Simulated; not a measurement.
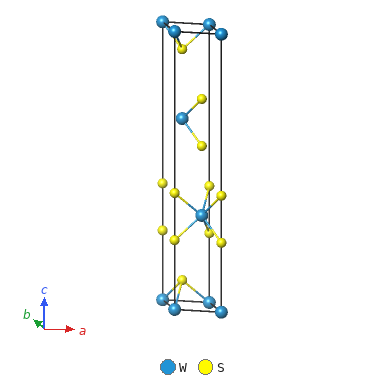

System: WS₂, space group R3m (No. 160). The picture shows the conventional cell.

Starting cell:
```yaml
crystal:
  lattice:
    - [1.57900, 0.91164, 6.16333]
    - [-1.57900, 0.91164, 6.16333]
    - [0.00000, -1.82327, 6.16333]
  atoms:
    - { symbol: W, position: [0.00000, 0.00000, 0.00000] }
    - { symbol: S, position: [0.58100, 0.58100, 0.58100] }
    - { symbol: S, position: [0.75030, 0.75030, 0.75030] }
```

How it was computed, with an electronic-structure code: all-electron LAPW DFT, no spin polarisation; energies at scaled volumes of the given cell, shape and fractions fixed, counted from the fit's minimum, third-order Birch-Murnaghan fit. Level: PBEsol.

```json
{"setting": "k mesh", "value": "10×10×10"}
{"setting": "occupations", "value": "Fermi–Dirac"}
{"setting": "smearing width", "value": "0.05 eV"}
{"setting": "potentials", "value": "all electron LAPW, scalar relativistic"}
{"setting": "program settings", "value": "basis error eV/atom 0.001"}
```

Predict the energy and pressure against volume. The volume takes the values 16.68, 17.03, 17.39, 17.74, 18.10, 18.45, 18.81 Å³/atom.

A third-order Birch–Murnaghan fit gives V0 = 17.68 Å³/atom, B0 = 169 GPa and B′ = 4.4. The energy is 33.27 meV/atom at volume 16.68 Å³/atom and 33.92 meV/atom at 18.81 Å³/atom; the lowest computed point is at volume 17.74 Å³/atom (0.11 meV/atom), and no other minimum shows. The pressure falls from 11.21 GPa at volume 16.68 Å³/atom to −9.12 GPa at 18.81 Å³/atom, and changes sign near 17.69 Å³/atom.

```tsv
volume (Å³/atom)	energy (meV/atom)	pressure (GPa)
16.68	33.27	11.21
17.03	13.37	6.85
17.39	2.63	2.93
17.74	0.11	-0.58
18.10	4.98	-3.74
18.45	16.48	-6.58
18.81	33.92	-9.12
```

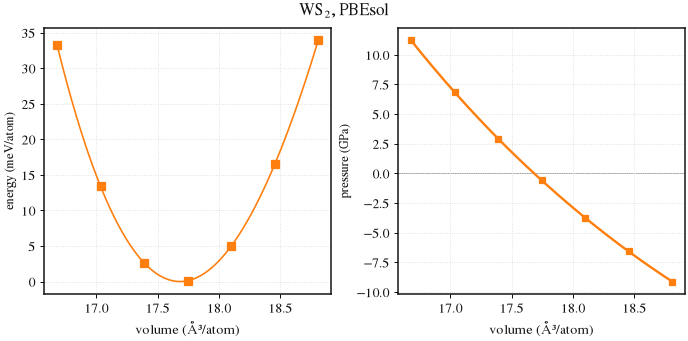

Note: the atomic fractions, and in a volume scan the shape, are frozen while scaling, which makes layered, chain and framework solids too stiff.

Timing: a run of the PBEsol equation of state behind this (3 atoms in its input) took 8.4 min (wall time) on 2 threads of AMD EPYC 7R43 (Zen 3). The host was shared with other jobs. The program was a development build.
